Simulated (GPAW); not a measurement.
# CoO (R3m) in GPAW: equation of state

How stiff is CoO in PBE, and what volume does it want? The cell is scaled to several volumes.

Program: GPAW 26.7.0. These are calculated values, not measurements. Logs are shortened: lines on timing, memory, paths and dates and some standing lists are left out, and cuts for length are marked. The log counts tension as positive stress, the text compression.

## Step 1: The crystal as given

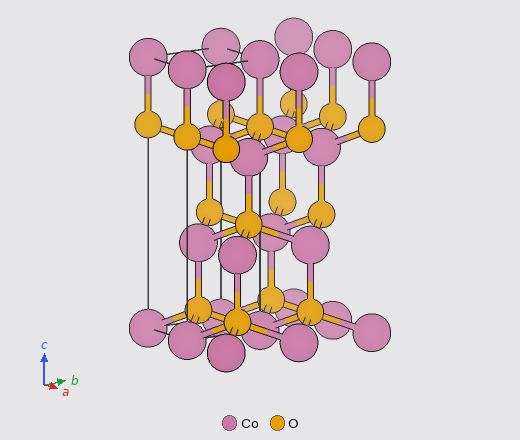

The structure, seen slightly off an axis (cobalt pink, oxygen amber).

Measurements of this composition are mostly on another form, of space group No. 225.

## Step 2: Equation of state, PBE, collinear spin, ferromagnetic start

run.py

```python
from ase.eos import EquationOfState
from ase.io import Trajectory, read
from ase.units import GPa
from gpaw import GPAW, PW

atoms = read('CoO.xyz')
atoms.set_initial_magnetic_moments([2.0, 0.0])

traj = Trajectory('eos.traj', 'w')
volumes, energies = [], []
for x in [0.94, 0.96, 0.98, 1.0, 1.02, 1.04, 1.06]:
    a = atoms.copy()
    a.set_cell(atoms.cell * x**(1 / 3), scale_atoms=True)
    calc = GPAW(mode=PW(800),
                xc='PBE',
                kpts={'size': (10, 10, 10), 'gamma': True},
                occupations={'name': 'fermi-dirac', 'width': 0.05},
                nbands=17,
                convergence={'density': 1e-05, 'energy': 1e-05},
                maxiter=150,
                txt=f'eos-{x:.2f}.txt')
    a.calc = calc
    energies.append(a.get_potential_energy(force_consistent=True))
    volumes.append(a.get_volume())
    p = -a.get_stress()[:3].mean() / GPa
    calc.write(f'eos-{x:.2f}.gpw')
    traj.write(a)
    print(f'{x:.2f} {volumes[-1]:10.4f} A^3 {energies[-1]:14.6f} eV {p:9.3f} GPa', flush=True)

v0, e0, B = EquationOfState(volumes, energies, eos='birchmurnaghan').fit()
print(f'V0 = {v0:.4f} A^3, E0 = {e0:.6f} eV, B0 = {B / GPa:.2f} GPa')
```

CoO.xyz

```xyz
2
Lattice="1.6022198417 0.9250420569 2.5664708903 -1.6022198417 0.9250420569 2.5664708903 0.0000000000 -1.8500841138 2.5664708903" Properties=species:S:1:pos:R:3 pbc="T T T"
Co     0.0000000000      0.0000000000      7.6915463350
O      0.0000000000      0.0000000000      5.7824208345
```

Potentials or basis: GPAW PAW data sets (gpaw-data 1.2.1), pw.

Launch:

```console
OMP_NUM_THREADS=1 python run.py
```

Log:

```text
__  _  _
 | _ |_)|_||  |
 |__||  | ||/\| - 26.7.0

Input parameters:
  mode=PW(ecut=800.0),
  convergence={'density': 1e-05, 'energy': 1e-05},
  kpts=MonkhorstPack(size=(10, 10, 10), gamma=True),
  maxiter=150,
  nbands=17,
  occupations=Occupations(name='fermi-dirac', width=0.05),
  xc=XC(name='PBE')

Diagonalizing LCAO Hamiltonian
Converting LCAO to pw mode

       Co

       O

Atoms  # Å, Bohr magnetons
|   | symbol |         x |         y |        z |    initial magnetic moments |
|---|--------|-----------|-----------|----------|-----------------------------|
| 0 |     Co | -0.000000 | -0.000000 | 7.534532 | ( 0.0000,  0.0000,  2.0000) |
| 1 |      O | -0.000000 | -0.000000 | 5.664379 | ( 0.0000,  0.0000,  0.0000) |

Unit cell  # Å
| periodic |         x |         y |        z |  lengths |    angles |
|----------|-----------|-----------|----------|----------|-----------|
|      yes |  1.569512 |  0.906158 | 2.514079 | 3.099207 | 60.851823 |
|      yes | -1.569512 |  0.906158 | 2.514079 | 3.099207 | 60.851823 |
|      yes |  0.000000 | -1.812317 | 2.514079 | 3.099207 | 60.851823 |

Number of symmetries: 6
Symmetry operations  # r_c * U_cc + t_c -> r_c
|   | kind |            matrix            |
|---|------|------------------------------|
| 0 |  E   |  1, 0, 0,  0, 1, 0,  0, 0, 1 |
| 1 |  σ   |  1, 0, 0,  0, 0, 1,  0, 1, 0 |
| 2 |  σ   |  0, 1, 0,  1, 0, 0,  0, 0, 1 |
| 3 |  C3  |  0, 1, 0,  0, 0, 1,  1, 0, 0 |
| 4 |  C3  |  0, 0, 1,  1, 0, 0,  0, 1, 0 |
| 5 |  σ   |  0, 0, 1,  0, 1, 0,  1, 0, 0 |

BZ-sampling:
  Number of BZ points: 1000
  Number of IBZ points: 116

  Monkhorst-Pack size: [10, 10, 10]
  Monkhorst-Pack shift: [0.05, 0.05, 0.05]

K-points  # in reciprocal-cell coordinates
|     |                                coordinates |     weight |
|-----|--------------------------------------------|------------|
|   0 | (  0.00000000,   0.00000000,   0.00000000) | 0.00100000 |
|   1 | (  0.10000000,   0.00000000,  -0.10000000) | 0.00600000 |
|   2 | (  0.10000000,   0.00000000,   0.00000000) | 0.00600000 |
|   3 | (  0.10000000,   0.10000000,  -0.10000000) | 0.00600000 |
|   4 | (  0.10000000,   0.10000000,   0.00000000) | 0.00600000 |
|   5 | (  0.10000000,   0.10000000,   0.10000000) | 0.00200000 |
|   6 | (  0.20000000,  -0.10000000,  -0.10000000) | 0.00600000 |
|   7 | (  0.20000000,   0.00000000,  -0.20000000) | 0.00600000 |
|   8 | (  0.20000000,   0.00000000,  -0.10000000) | 0.01200000 |
|   9 | (  0.20000000,   0.00000000,   0.00000000) | 0.00600000 |
| ... |                                            |            |
| 115 | (  0.50000000,   0.50000000,   0.50000000) | 0.00100000 |

Plane wave coefficients: 1128
Cutoff: 800.0 eV

Spin-components: 2 (collinear spins)
Bands:           17
Projectors:      11
Spin-degeneracy: 1
Datatype:        complex128

Density:
  Valence electrons: 15.0
  Components: 2
  Grid points: [21 21 21]
  Charge: 0.0  # |e|

Potential:
  Grid points: [21 21 21]

species:
  Co:
    name:    Cobalt
    Z:       27.0
    valence: 9
    core:    18
    charge:  0.0  # [|e|]
    compensation charges:
      type: gauss
      rc: 0.32  # [Å]
      lmax: 2
    cutoffs:
      filter: 1.87  # [Å]
      core: 2.55  # [Å]
    projectors
    | kind |    occ | energy [eV] | rcut [Å] |
    |------|--------|-------------|----------|
    |   4s |  2.000 |      -5.469 |    1.005 |
    |   4p |  0.000 |      -1.277 |    1.058 |
    |   3d |  7.000 |      -8.205 |    1.005 |
    |    s |        |      21.742 |    1.005 |
    |    p |        |      25.934 |    1.058 |
    |    d |        |      19.007 |    1.005 |

    Using partial waves for Co as LCAO basis

  O:
    name:    Oxygen
    Z:       8.0
    valence: 6
    core:    2
    charge:  0.0  # [|e|]
    compensation charges:
      type: gauss
      rc: 0.21  # [Å]
      lmax: 2
    cutoffs:
      filter: 1.17  # [Å]
      core: 0.83  # [Å]
    projectors
    | kind |    occ | energy [eV] | rcut [Å] |
    |------|--------|-------------|----------|
    |   2s |  2.000 |     -23.961 |    0.688 |
    |   2p |  4.000 |      -9.029 |    0.598 |
    |    s |        |       3.251 |    0.688 |
    |    p |        |      18.182 |    0.598 |
    |    d |        |       0.000 |    0.619 |

    Using partial waves for O as LCAO basis

Reference energy: -39943.562207  # eV

eigensolver:
  PPCG
  Converge bands: occupied
  niter=2

density mixing:
  MSR1-Mixer
  Pratt-step length: 0.05
  Maximum mixing coefficient: 0.75
  Old densities: 10
  SVD Regularization: 0.005
  Good broyden scale: 1.0
  Trust region scale: 1.0
  Backstep threshold: 4.0
  History deletion threshold: 6.0
  Fourier metric: weight=20.0, sigma=0.015

occupation numbers:
  Fermi-Dirac:
    width: 0.0500  # eV

poisson solver:
  ecut: 6400.0  # eV

xc functional:
[... 7 lines left out ...]

SCF iterations
|iter     | |      energy | eigst |  dens |  magmom |
|---------|-|-------------|-------|-------|---------|
|iter:   1| |  -15.321016 | +0.05 |       |  +2.0015|
|iter:   2| |  -15.114053 | -1.92 | -0.85 |  +2.0263|
|iter:   3| |  -14.669224 | -1.72 | -0.91 |  +2.1248|
|iter:   4| |  -14.698876 | -2.79 | -1.40 |  +2.1391|
|iter:   5| |  -14.730707 | -2.92 | -1.65 |  +2.1633|
|iter:   6| |  -14.735139 | -3.98 | -2.17 |  +2.1954|
|iter:   7| |  -14.739006 | -3.37 | -2.29 |  +2.2969|
|iter:   8| |  -14.739991 | -4.53 | -2.39 |  +2.3438|
|iter:   9| |  -14.740105 | -4.59 | -2.67 |  +2.3808|
|iter:  10| |  -14.740119c| -4.66 | -2.60 |  +2.3911|
|iter:  11| |  -14.740097c| -6.16 | -3.33 |  +2.3927|
|iter:  12| |  -14.740076c| -6.54 | -3.66 |  +2.3936|
|iter:  13| |  -14.740072c| -7.78c| -4.26 |  +2.3928|
|iter:  14| |  -14.740071c| -7.79c| -4.76 |  +2.3931|
|iter:  15| |  -14.740071c| -8.48c| -5.47c|  +2.3930|

Converged in 15 steps
Energy contributions relative to reference atoms: (reference = -39943.562207)

Energy contributions:
  Kinetic:          29.598844
  Coulomb:         -26.624978
  Zero:              0.140047
  External:          0.000000
  Xc:              -17.844753
  Entropy:          -0.018462
  Spinorbit:         0.000000
  ----------------------------
  Free energy:     -14.749302
  Extrapolated:    -14.740071

dipole moment: (0.000000, -0.000000, 22.124791)  # |e|*Ang

Total magnetic moment: (0.000000, 0.000000, 2.393042)

Local magnetic moments
|        x |        y |        z |
|----------|----------|----------|
| 0.000000 | 0.000000 | 2.050052 |  # Co   0
| 0.000000 | 0.000000 | 0.183613 |  # O    1

Fermi level: 7.507
Eigenvalues  # (at kpt = [0.000, 0.000, 0.000])
| band index |      eig [eV] | occ [0-1] |      eig [eV] | occ [0-1] |
|------------|---------------|-----------|---------------|-----------|
|          0 |       -13.082 |     1.000 |       -12.675 |     1.000 |
|          1 |         0.923 |     1.000 |         1.908 |     1.000 |
|          2 |         0.971 |     1.000 |         1.996 |     1.000 |
|          3 |         0.971 |     1.000 |         1.996 |     1.000 |
|          4 |         5.425 |     1.000 |         6.856 |     1.000 |
|          5 |         5.425 |     1.000 |         6.858 |     1.000 |
|          6 |         7.722 |     0.013 |         8.148 |     0.000 |
|          7 |         8.045 |     0.000 |        10.198 |     0.000 |
|          8 |         8.045 |     0.000 |        10.201 |     0.000 |
|          9 |         8.222 |     0.000 |        10.272 |     0.000 |
|         10 |        21.947 |     0.000 |        22.348 |     0.000 |
|         11 |        21.947 |     0.000 |        22.349 |     0.000 |
|         12 |        22.561 |     0.000 |        22.957 |     0.000 |
|         13 |        28.167 |     0.000 |        28.488 |     0.000 |
|        ... |               |           |               |           |
|         16 |        28.640 |     0.000 |        29.109 |     0.000 |

No gap
No difference between direct/indirect transitions

Stress tensor  # eV/Ang^3
|         x |         y |         z |
|-----------|-----------|-----------|
| -0.037936 |  0.000000 | -0.000000 |
|  0.000000 | -0.037936 | -0.000000 |
| -0.000000 | -0.000000 | -0.080278 |

# Writing to eos-0.94.gpw (mode='')
```

Wall time 17 min (1 thread of Intel Xeon Platinum 8375C at 2.90GHz (Ice Lake), shared host); peak memory 0.31 GiB.

What came out:

| Quantity | Value |
| --- | --- |
| Equilibrium volume | 11.52 Å³/atom (rough: see the caveat) |
| Bulk modulus at fixed shape and positions | 120 GPa (rough) |

Energy against volume, from the lowest point:
| volume (Å³/atom) | energy (meV/atom) |
| --- | --- |
| 10.727 | 20.76 |
| 10.955 | 10.26 |
| 11.183 | 3.34 |
| 11.411 | 0.00 |
| 11.640 | 0.13 |
| 11.868 | 3.59 |
| 12.096 | 10.13 |

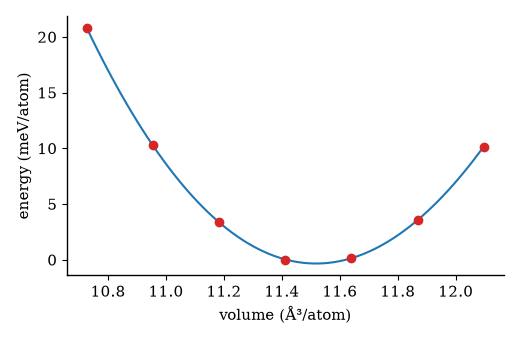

The points and the Birch-Murnaghan fit.

Caveat: the fit is doubtful: noisy points or a state that changes with volume; the cell was scaled at fixed shape and fractional positions, which overstates the stiffness of a crystal with free parameters, most of all of layers and chains.
